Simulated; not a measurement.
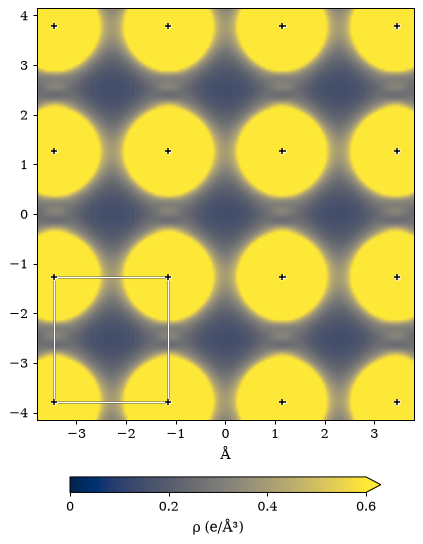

The valence charge density (pseudo) on a plane through atoms (crosses mark nuclei in the plane).

All numbers below come from DFT PBE, scalar-relativistic, plane waves, PAW.

Candidates:
A. InP, a = 4.21 Å, b = 4.21 Å, c = 6.90 Å, α = 90.00°, β = 90.00°, γ = 120.00°. Space group P6₃mc; a structure from a database of computed crystals, not necessarily the ambient phase; PAW files of the earlier set (soft_1).
B. Cu, a = 2.30 Å, b = 8.11 Å, c = 2.53 Å, α = 90.00°, β = 90.00°, γ = 90.00°. Space group Cmcm; a point of a scan over the structure, not its minimum; a structure from a database of computed crystals, not necessarily the ambient phase; computed pressure about 10 GPa in this cell; computed without spin polarisation; PAW files of the earlier set (soft_1).

Q: Which candidate gave the map?

A: Candidate B: Cu on the (010) plane of the conventional cell, which holds Cu. Cu–Cu (2.30 Å): ρ is about 0.4 e/Å³ halfway. Cu–Cu (2.53 Å): ρ at the midpoint is about 0.31 e/Å³.

Wall time of the runs: PBE single point (2 atoms), 37 s on 2 threads of Arm Neoverse V1; PBE cell relaxation (4 atoms), 70 s on one thread of Arm Neoverse N1. This isn't a like-for-like benchmark. The hosts were shared, so the times are rough. The program was a development build.
